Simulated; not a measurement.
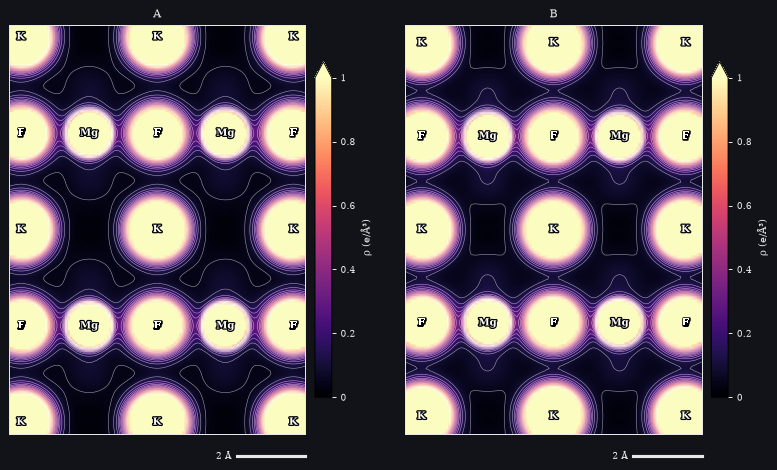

KMgF₃. The valence charge density (pseudo) of two cells that differ in size, on the (011̄) plane of each (indices in the axes of the calculation cell), at one length scale and on one colour scale; one has 11.6 and the other 12.7 Å³ an atom.

All numbers below come from an electronic-structure code, DFT PBEsol, scalar-relativistic, plane waves, PAW.

Core electrons are frozen (PAW), and the valence fields are smoothed inside the atomic spheres.

Which panel shows the smaller cell, and what does the compression change?

Answer. Panel B is the smaller cell, by 9 % in volume. From the larger cell to the smaller, the shortest K–F contact goes from 2.82 to 2.73 Å, and the density at its midpoint from 0.08 to 0.1 e/Å³; Mg–F goes from 2.00 to 1.93 Å, and the density at its midpoint from 0.34 to 0.4 e/Å³; the pressure goes from 0.0 to 8 GPa; the Kohn–Sham gap goes from 7.1 eV to 7.9 eV.

Run times: of two timed runs behind this (PBEsol single point; inputs of 5 atoms), the shorter took 1.1 s of wall time and the longer 16 s, on 2 threads of Intel Xeon Platinum 8375C (Ice Lake). The hosts were shared, so the times are rough. The program was a development build.
